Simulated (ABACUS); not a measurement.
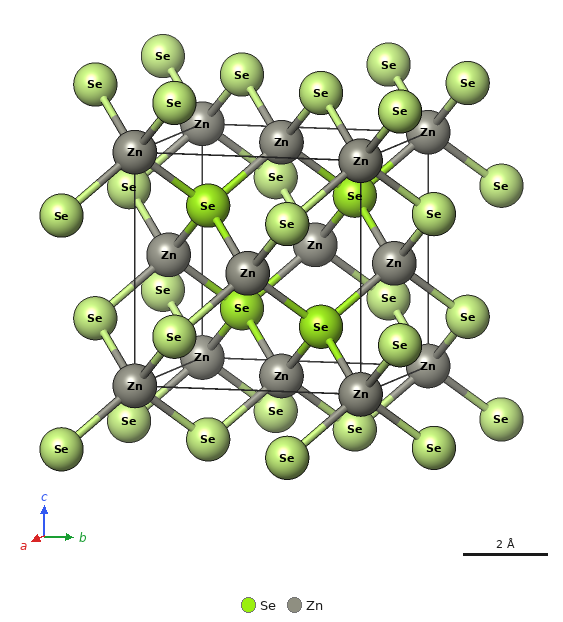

Figure 1. The structure as given in the input (ball-and-stick view of the cell 4 times as large as that of the calculation, set on its symmetry axes, seen slightly off an axis; neighbours outside the cell are drawn fainter). Near neighbours in the crystal (not all of them lie inside the picture): Se has 4 Zn at 2.45 Å; Zn has 4 Se at 2.45 Å.

## Run report: ZnSe, geometry relaxation (part 1 of 3)

ZnSe (F-43m, 2 atoms in the cell), computed with Kohn-Sham DFT of a periodic cell, SCAN, SG15 ONCV 1.2 PBE, no spin polarisation (ABACUS 3.10.1).

The structure derives from an entry of the Crystallography Open Database.

Output
```
ABACUS v3.10.1

               Atomic-orbital Based Ab-initio Computation at UStc

 ------------------------------------------------------------------------------------

 READING GENERAL INFORMATION
                           global_out_dir = OUT.ZnSe/
                           global_in_card = INPUT
                               pseudo_dir = ./
                              orbital_dir =
                                    DSIZE = 4
                                    GSIZE = 1

 READING UNITCELL INFORMATION
                                    ntype = 2
                  lattice constant (Bohr) = 7.57326
              lattice constant (Angstrom) = 4.0076

 READING ATOM TYPE 1
                               atom label = Se
                      L=0, number of zeta = 1
                      L=1, number of zeta = 1
                      L=2, number of zeta = 1
             number of atom for this type = 1

 READING ATOM TYPE 2
                               atom label = Zn
                      L=0, number of zeta = 1
                      L=1, number of zeta = 1
                      L=2, number of zeta = 1
             number of atom for this type = 1

                        TOTAL ATOM NUMBER = 2
CARTESIAN COORDINATES ( UNIT =       7.573263380400 Bohr ).
    atom                   x                   y                   z     mag                  vx                  vy                  vz
tauc_Se1            1.0606601718        1.0606601718        1.0606601718  0.0000        0.0000000000        0.0000000000        0.0000000000
tauc_Zn1            0.0000000000        0.0000000000        0.0000000000  0.0000        0.0000000000        0.0000000000        0.0000000000

                          Volume (Bohr^3) = 307.138
                             Volume (A^3) = 45.5132

 Lattice vectors: (Cartesian coordinate: in unit of a_0)
                   +0           +0.707107           +0.707107
            +0.707107                  +0           +0.707107
            +0.707107           +0.707107                  +0
 Reciprocal vectors: (Cartesian coordinate: in unit of 2 pi/a_0)
            -0.707107           +0.707107           +0.707107
            +0.707107           -0.707107           +0.707107
            +0.707107           +0.707107           -0.707107
 The esolver type has been set to : ksdft_pw

                PAO radial cut off (Bohr) = 10

 Read in pseudopotential file is Se_ONCV_PBE-1.2.upf
                     pseudopotential type = NC
          exchange-correlation functional = PBE
                 nonlocal core correction = 0
                        valence electrons = 6
                                     lmax = 2
                           number of zeta = 0
                     number of projectors = 6
                           L of projector = 0
                           L of projector = 0
                           L of projector = 1
                           L of projector = 1
                           L of projector = 2
                           L of projector = 2
 XC functional updated to : scan
          exchange-correlation functional = SCAN
                PAO radial cut off (Bohr) = 10

 Read in pseudopotential file is Zn_ONCV_PBE-1.2.upf
                     pseudopotential type = NC
          exchange-correlation functional = PBE
                 nonlocal core correction = 0
                        valence electrons = 20
                                     lmax = 2
                           number of zeta = 0
                     number of projectors = 6
                           L of projector = 0
                           L of projector = 0
                           L of projector = 1
                           L of projector = 1
                           L of projector = 2
                           L of projector = 2
 XC functional updated to : scan
          exchange-correlation functional = SCAN
     initial pseudo atomic orbital number = 0

 SETUP THE ELECTRONS NUMBER
            electron number of element Se = 6
      total electron number of element Se = 6
            electron number of element Zn = 20
      total electron number of element Zn = 20
            AUTOSET number of electrons:  = 26
                           occupied bands = 13
                                   NBANDS = 17
                                   NLOCAL = 18

%%%%%%%%%%%%%%%%%%%%%%%%%%%%%%%%%%%%%%%%%%%%%%%%%%%%%%%%%%%%%%%%%%%%%%%%%%%%%%%%%%%%%%%%%%%%%%%%%%%%%%%%%%
 Warning: the number of valence electrons in pseudopotential > 12 for Zn: [Ar] 3d10 4s2
 Pseudopotentials with additional electrons can yield (more) accurate outcomes, but may be less efficient.
 If you're confident that your chosen pseudopotential is appropriate, you can safely ignore this warning.
%%%%%%%%%%%%%%%%%%%%%%%%%%%%%%%%%%%%%%%%%%%%%%%%%%%%%%%%%%%%%%%%%%%%%%%%%%%%%%%%%%%%%%%%%%%%%%%%%%%%%%%%%%

 SETUP THE PLANE WAVE BASIS
 energy cutoff for charge/potential (unit:Ry) = 404
            fft grid for charge/potential = [ 50, 50, 50 ]
                        fft grid division = [ 1, 1, 1 ]
        big fft grid for charge/potential = [ 50, 50, 50 ]
                                     nbxx = 125000
                                     nrxx = 125000

 SETUP PLANE WAVES FOR CHARGE/POTENTIAL
                    number of plane waves = 42087
                         number of sticks = 1597

 PARALLEL PW FOR CHARGE/POTENTIAL
     PROC   COLUMNS(POT)             PW
        1           1597          42087
 --------------- sum -------------------
        1           1597          42087
                            number of |g| = 394
                                  max |g| = 586
                                  min |g| = 0

----------- Double Check Mixing Parameters Begin ------------
mixing_type: broyden
mixing_beta: 0.7
mixing_gg0: 1
mixing_gg0_min: 0.1
mixing_ndim: 8
----------- Double Check Mixing Parameters End ------------

 LATTICE VECTORS: (CARTESIAN COORDINATE: IN UNIT OF A0)
                   +0           +0.707107           +0.707107
            +0.707107                  +0           +0.707107
            +0.707107           +0.707107                  +0
                       right hand lattice = 1
                                   NORM_A = 1
                                   NORM_B = 1
                                   NORM_C = 1
                           ALPHA (DEGREE) = 60
                           BETA  (DEGREE) = 60
                           GAMMA (DEGREE) = 60

 The lattice vectors have been changed (STRU_SIMPLE.cif)

(for optimal symmetric configuration:)
                             BRAVAIS TYPE = 3
                     BRAVAIS LATTICE NAME = 03. Cubic F (face-centered)
                                    ibrav = 3
                                    IBRAV = 3
                                  BRAVAIS = FACE CENTERED CUBIC
                       LATTICE CONSTANT A = 1.41421
Original cell was already a primitive cell.
                        ROTATION MATRICES = 48
              PURE POINT GROUP OPERATIONS = 24
                   SPACE GROUP OPERATIONS = 24
                                       C2 = 3
                                       C3 = 8
                                       C4 = 0
                                       C6 = 0
                                       S1 = 6
                                       S3 = 0
                                       S4 = 6
                                       S6 = 0
                              POINT GROUP = T_d
                                       C2 = 3
                                       C3 = 8
                                       C4 = 0
                                       C6 = 0
                                       S1 = 6
                                       S3 = 0
                                       S4 = 6
                                       S6 = 0
               POINT GROUP IN SPACE GROUP = T_d

 SETUP K-POINTS
                                    nspin = 1
                   Input type of k points = Monkhorst-Pack(Gamma)
                                   nkstot = 125
                       right hand lattice = 1
(for reciprocal lattice: )
                             BRAVAIS TYPE = 2
                     BRAVAIS LATTICE NAME = 02. Cubic I (body-centered)
                                    ibrav = 2
                       right hand lattice = 1
(for k-lattice: )
                             BRAVAIS TYPE = 2
                     BRAVAIS LATTICE NAME = 02. Cubic I (body-centered)
                                    ibrav = 2
                       right hand lattice = 1
                        ROTATION MATRICES = 48
                               nkstot_ibz = 10
K-POINTS REDUCTION ACCORDING TO SYMMETRY
     IBZ    DIRECT_X    DIRECT_Y    DIRECT_Z  WEIGHT  ibz2bz
       1  0.00000000  0.00000000  0.00000000  0.0080       0
       2  0.20000000  0.20000000  0.20000000  0.0640       1
       3  0.40000000  0.40000000  0.40000000  0.0640       2
       4  0.20000000  0.20000000  0.00000000  0.0480       6
       5  0.40000000  0.40000000  0.20000000  0.1920       7
       6 -0.40000000  0.40000000  0.40000000  0.1920       8
       7  0.40000000  0.20000000  0.20000000  0.0960       9
       8  0.40000000  0.40000000  0.00000000  0.0480      12
       9 -0.20000000  0.40000000  0.40000000  0.0960      13
      10 -0.40000000  0.40000000  0.20000000  0.1920      38

                               nkstot now = 10
[... K-POINTS DIRECT COORDINATES: 10 rows ...]

           k-point number in this process = 3
       minimum distributed K point number = 2
[... stars of the k points ...]

[... K-POINTS CARTESIAN COORDINATES: 3 rows ...]

[... K-POINTS DIRECT COORDINATES: 3 rows ...]

 SETUP PLANE WAVES FOR WAVE FUNCTIONS
     energy cutoff for wavefunc (unit:Ry) = 101
              fft grid for wave functions = [ 50, 50, 50 ]
                    number of plane waves = 5961
                         number of sticks = 433

 PARALLEL PW FOR WAVE FUNCTIONS
     PROC   COLUMNS(POT)             PW
        1            433           5961
 --------------- sum -------------------
        1            433           5961

 SETUP NONLOCAL PSEUDOPOTENTIALS IN PLANE WAVE BASIS
 Se non-local projectors:
 projector 1 L=0
 projector 2 L=0
 projector 3 L=1
 projector 4 L=1
 projector 5 L=2
 projector 6 L=2
 Zn non-local projectors:
 projector 1 L=0
 projector 2 L=0
 projector 3 L=1
 projector 4 L=1
 projector 5 L=2
 projector 6 L=2
      TOTAL NUMBER OF NONLOCAL PROJECTORS = 36

 Init Non-Local PseudoPotential table :
 Init Non-Local-Pseudopotential done.

                                     npwx = 5264

 -------------------------------------------
 STEP OF RELAXATION : 1
 -------------------------------------------
                                 init_chg = atomic

 PW ALGORITHM --------------- ION=   1  ELEC=   1--------------------------------

 Notice: Threshold on eigenvalues was too large.
 hsover_error=0.26 > DRHO=0.0948269
 Origin diag ethr = 0.01
 New diag ethr = 0.000364719

 Density error is 0.0855511019891
                          Error Threshold = 0.000364718739993
----------------------------------------------------------
     Energy           Rydberg                 eV
----------------------------------------------------------
 E_KohnSham     -419.1632206489      -5703.0081928563
 E_Harris       -424.0594383785      -5769.6246526269
 E_Fermi        0.5400768562         7.3481226018
----------------------------------------------------------

 PW ALGORITHM --------------- ION=   1  ELEC=   2--------------------------------

 Density error is 0.0544770003996
                          Error Threshold = 0.000329042699958
----------------------------------------------------------
     Energy           Rydberg                 eV
----------------------------------------------------------
 E_KohnSham     -419.2587720283      -5704.3082360676
 E_Harris       -414.5267925402      -5639.9263522104
 E_Fermi        0.5442917043         7.4054685525
----------------------------------------------------------

 PW ALGORITHM --------------- ION=   1  ELEC=   3--------------------------------

 Density error is 0.00512557445657
                          Error Threshold = 0.000209526924614
----------------------------------------------------------
     Energy           Rydberg                 eV
----------------------------------------------------------
 E_KohnSham     -419.3161324656      -5705.0886648553
 E_Harris       -418.2668468111      -5690.8124011247
 E_Fermi        0.5541436291         7.5395108658
----------------------------------------------------------

 PW ALGORITHM --------------- ION=   1  ELEC=   4--------------------------------

 Density error is 0.000824249944748
                          Error Threshold = 1.97137479099e-05
----------------------------------------------------------
     Energy           Rydberg                 eV
----------------------------------------------------------
 E_KohnSham     -419.3192451466      -5705.1310150530
 E_Harris       -419.7339822627      -5710.7738030043
 E_Fermi        0.5660356822         7.7013105493
----------------------------------------------------------

 PW ALGORITHM --------------- ION=   1  ELEC=   5--------------------------------

 Density error is 8.76128474615e-05
                          Error Threshold = 3.17019209519e-06
----------------------------------------------------------
     Energy           Rydberg                 eV
----------------------------------------------------------
 E_KohnSham     -419.3192877671      -5705.1315949347
 E_Harris       -419.4446024762      -5706.8365890214
 E_Fermi        0.5634760313         7.6664847125
----------------------------------------------------------

 PW ALGORITHM --------------- ION=   1  ELEC=   6--------------------------------

 Density error is 6.75156794796e-06
                          Error Threshold = 3.36972490236e-07
----------------------------------------------------------
     Energy           Rydberg                 eV
----------------------------------------------------------
 E_KohnSham     -419.3193169656      -5705.1319922007
 E_Harris       -419.3692664044      -5705.8115891801
 E_Fermi        0.5626652097         7.6554529183
----------------------------------------------------------

 PW ALGORITHM --------------- ION=   1  ELEC=   7--------------------------------

 Density error is 1.14892754534e-07
                          Error Threshold = 2.59675690306e-08
----------------------------------------------------------
     Energy           Rydberg                 eV
----------------------------------------------------------
 E_KohnSham     -419.3193203656      -5705.1320384596
 E_Harris       -419.3235087865      -5705.1890248500
 E_Fermi        0.5624847743         7.6529979693
----------------------------------------------------------

 PW ALGORITHM --------------- ION=   1  ELEC=   8--------------------------------

 Density error is 1.06828083369e-07
                          Error Threshold = 4.41895209748e-10
----------------------------------------------------------
     Energy           Rydberg                 eV
----------------------------------------------------------
 E_KohnSham     -419.3193204052      -5705.1320389986
 E_Harris       -419.3249482341      -5705.2086095389
 E_Fermi        0.5625579933         7.6539941644
----------------------------------------------------------

 PW ALGORITHM --------------- ION=   1  ELEC=   9--------------------------------

 Density error is 1.86697075537e-09
                          Error Threshold = 4.10877243725e-10
----------------------------------------------------------
     Energy           Rydberg                 eV
```

Command: `OMP_NUM_THREADS=1 mpirun -np 4 abacus > log`.
